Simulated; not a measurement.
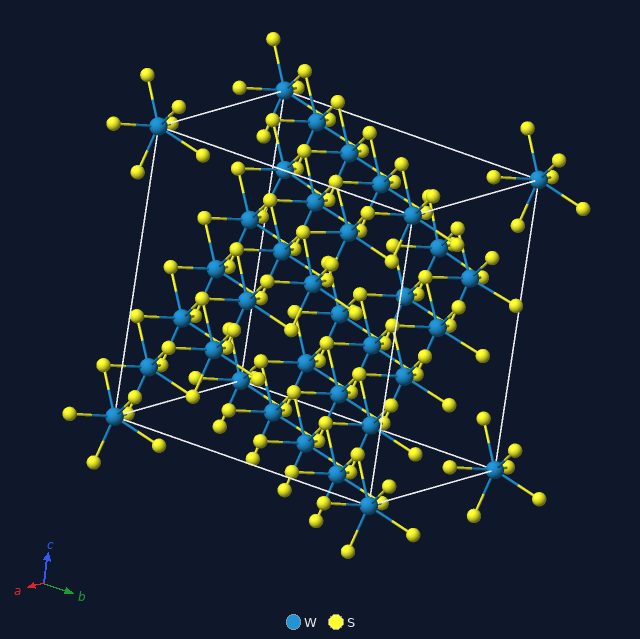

We look at a ball-and-stick model of the crystal slightly off an axis. The lines enclose the simulation cell; boundary atoms appear with their images. A few atoms beyond the faces are included.

The box has a = 12.28 Å, b = 12.28 Å, c = 13.46 Å, α = 100.03°, β = 108.53°, γ = 117.43°.

Treated as bonds: S–W up to 3.04 Å (cut-off distances).

The composition is W23S48.

Q: What are the crystal system and the lattice centring?

A: Base-centred monoclinic.

Q: To which atoms is each W bonded?

A: Each W has six S in a trigonal prismatic arrangement at about 2.4 to 2.5 Å. Some metal-metal contacts may not be counted.

Q: In how many dimensions do the bonds extend?

A: The contacts within bonding distance build W23S48 layers parallel to (1-11).

The model was built from a structure listed in the Materials Project, repeated into a supercell with a point defect put in. The atoms were relaxed in a fixed cell with the program, DFT PBE, scalar-relativistic, plane waves, PAW.

Timing: the PBE relaxation behind this (71 atoms in its input) took 1.7 min of wall time on 4 threads of Arm Neoverse V1, with a peak memory of 3.4 GiB. The host was shared, so the time is rough. The program was a development build.
